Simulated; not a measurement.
# Geometry relaxation, with input and output: Co2Si (part 4 of 4)

Co2Si (12 atoms in the cell); DFT r2SCAN, scalar-relativistic, plane waves, PAW, spin-polarised; cutoff 500 eV, 8×10×6 k-mesh, Gaussian smearing of 0.05 eV, collinear spins. The structure derives from an entry of the Crystallography Open Database.

Geometry of the input (Å; fractional positions):
```
4.8869  0.0000  0.0000
0.0000  3.7133  0.0000
0.0000  0.0000  7.0364
Co 0.9643  0.7500  0.2175
Co 0.0357  0.2500  0.7825
Co 0.5357  0.2500  0.7175
Co 0.4643  0.7500  0.2825
Co 0.8265  0.7500  0.5646
Co 0.1735  0.2500  0.4354
Co 0.6735  0.2500  0.0646
Co 0.3265  0.7500  0.9354
Si 0.2968  0.7500  0.6057
Si 0.7032  0.2500  0.3943
Si 0.2032  0.2500  0.1057
Si 0.7968  0.7500  0.8943
```

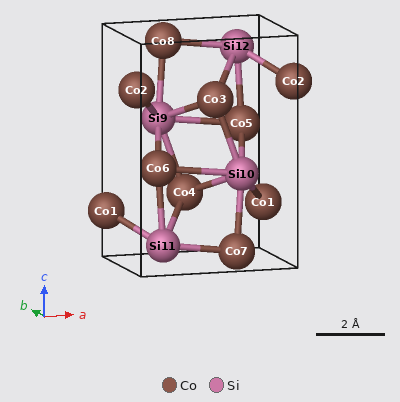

*The geometry at step 3 of the log (ball-and-stick view of the cell of the calculation, seen slightly off an axis; atoms are numbered from 1 in the order of the input).*

### Trajectory as extended XYZ (Å, eV, eV/Å), 5 frames, from step=1 to step=5
```
12
Lattice="4.8869 0.0000 0.0000 0.0000 3.7133 0.0000 0.0000 0.0000 7.0364" Properties=species:S:1:pos:R:3:forces:R:3 step=1 energy=-43612.45668 pressure_GPa=-4.34
Co    4.7126    2.7850    1.5301    0.0034   0.0000   0.2661
Co    0.1742    0.9283    5.5063   -0.0034   0.0000  -0.2661
Co    2.6177    0.9283    5.0483   -0.0034   0.0000   0.2661
Co    2.2692    2.7850    1.9881    0.0034   0.0000  -0.2661
Co    4.0391    2.7850    3.9727    0.1584   0.0000  -0.2328
Co    0.8477    0.9283    3.0638   -0.1584   0.0000   0.2328
Co    3.2912    0.9283    0.4545   -0.1584   0.0000  -0.2328
Co    1.5957    2.7850    6.5820    0.1584   0.0000   0.2328
Si    1.4506    2.7850    4.2622   -0.0860   0.0000  -0.0888
Si    3.4363    0.9283    2.7743    0.0860   0.0000   0.0888
Si    0.9929    0.9283    0.7439    0.0860   0.0000  -0.0888
Si    3.8940    2.7850    6.2925   -0.0860   0.0000   0.0888
12
Lattice="4.8919 0.0000 0.0000 0.0000 3.7191 0.0000 0.0000 0.0000 7.0182" Properties=species:S:1:pos:R:3:forces:R:3 step=2 energy=-43612.47296 pressure_GPa=-4.38
Co    4.7195    2.7893    1.5346   -0.0105   0.0000   0.1409
Co    0.1724    0.9298    5.4836    0.0105   0.0000  -0.1409
Co    2.6184    0.9298    5.0438    0.0105   0.0000   0.1409
Co    2.2736    2.7893    1.9745   -0.0105   0.0000  -0.1409
Co    4.0476    2.7893    3.9560    0.0723   0.0000  -0.1279
Co    0.8444    0.9298    3.0622   -0.0723   0.0000   0.1279
Co    3.2903    0.9298    0.4469   -0.0723   0.0000  -0.1279
Co    1.6016    2.7893    6.5713    0.0723   0.0000   0.1279
Si    1.4527    2.7893    4.2498   -0.0589   0.0000  -0.0740
Si    3.4392    0.9298    2.7684    0.0589   0.0000   0.0740
Si    0.9932    0.9298    0.7407    0.0589   0.0000  -0.0740
Si    3.8987    2.7893    6.2775   -0.0589   0.0000   0.0740
12
Lattice="4.8968 0.0000 0.0000 0.0000 3.7228 0.0000 0.0000 0.0000 7.0042" Properties=species:S:1:pos:R:3:forces:R:3 step=3 energy=-43612.47913 pressure_GPa=-4.37
Co    4.7249    2.7921    1.5417   -0.0054   0.0000   0.0008
Co    0.1719    0.9307    5.4625    0.0054   0.0000  -0.0008
Co    2.6203    0.9307    5.0438    0.0054   0.0000   0.0008
Co    2.2765    2.7921    1.9604   -0.0054   0.0000  -0.0008
Co    4.0550    2.7921    3.9423   -0.0109   0.0000  -0.0038
Co    0.8418    0.9307    3.0619    0.0109   0.0000   0.0038
Co    3.2902    0.9307    0.4402    0.0109   0.0000  -0.0038
Co    1.6066    2.7921    6.5640   -0.0109   0.0000   0.0038
Si    1.4537    2.7921    4.2370   -0.0112   0.0000  -0.0235
Si    3.4431    0.9307    2.7672    0.0112   0.0000   0.0235
Si    0.9947    0.9307    0.7349    0.0112   0.0000  -0.0235
Si    3.9021    2.7921    6.2693   -0.0112   0.0000   0.0235
12
Lattice="4.8955 0.0000 0.0000 0.0000 3.7235 0.0000 0.0000 0.0000 7.0049" Properties=species:S:1:pos:R:3:forces:R:3 step=4 energy=-43612.47931 pressure_GPa=-4.38
Co    4.7245    2.7926    1.5430   -0.0004   0.0000   0.0000
Co    0.1709    0.9309    5.4619    0.0004   0.0000   0.0000
Co    2.6186    0.9309    5.0455    0.0004   0.0000   0.0000
Co    2.2768    2.7926    1.9594   -0.0004   0.0000   0.0000
Co    4.0519    2.7926    3.9439    0.0060   0.0000   0.0001
Co    0.8436    0.9309    3.0610   -0.0060   0.0000  -0.0001
Co    3.2913    0.9309    0.4414   -0.0060   0.0000   0.0001
Co    1.6041    2.7926    6.5635    0.0060   0.0000  -0.0001
Si    1.4524    2.7926    4.2344    0.0016   0.0000  -0.0005
Si    3.4431    0.9309    2.7706   -0.0016   0.0000   0.0005
Si    0.9954    0.9309    0.7319   -0.0016   0.0000  -0.0005
Si    3.9001    2.7926    6.2730    0.0016   0.0000   0.0005
12
Lattice="4.8955 0.0000 0.0000 0.0000 3.7235 0.0000 0.0000 0.0000 7.0049" Properties=species:S:1:pos:R:3:forces:R:3 step=5 energy=-43612.47932 pressure_GPa=-4.38
Co    4.7245    2.7926    1.5430   -0.0004   0.0000   0.0000
Co    0.1709    0.9309    5.4619    0.0004   0.0000   0.0000
Co    2.6186    0.9309    5.0455    0.0004   0.0000   0.0000
Co    2.2768    2.7926    1.9594   -0.0004   0.0000   0.0000
Co    4.0519    2.7926    3.9439    0.0059   0.0000   0.0001
Co    0.8436    0.9309    3.0610   -0.0059   0.0000  -0.0001
Co    3.2913    0.9309    0.4414   -0.0059   0.0000   0.0001
Co    1.6041    2.7926    6.5635    0.0059   0.0000  -0.0001
Si    1.4524    2.7926    4.2344    0.0015   0.0000  -0.0005
Si    3.4431    0.9309    2.7706   -0.0015   0.0000   0.0005
Si    0.9954    0.9309    0.7319   -0.0015   0.0000  -0.0005
Si    3.9001    2.7926    6.2730    0.0015   0.0000   0.0005
```

### Summary

| quantity | value |
| --- | --- |
| outcome | converged |
| space group (tolerance 0.01 Å) | Pnma (62) |
| electrons treated | 152 |
| free energy | −43612.4793 eV |
| Fermi energy | 17.449 eV |
| gap on the k-point mesh | none (metallic) |
| net moment of the cell | 6.14 μB |
| integrated absolute moment | 8.12 μB |
| pressure | −4.38 GPa |
| final volume | 127.69 Å³ |
| largest force (length of the vector) at the end | 0.006 eV/Å |
| final cell | a = 4.895 Å, b = 3.723 Å, c = 7.005 Å, α = 90.00°, β = 90.00°, γ = 90.00° |
| hardware | 8 threads of Intel Xeon @ 2.50GHz (Skylake/Cascade Lake), 189 GiB of memory available, shared host |
| wall time | 12 min (CPU time 83 min) |
| peak memory | 3.2 GiB |
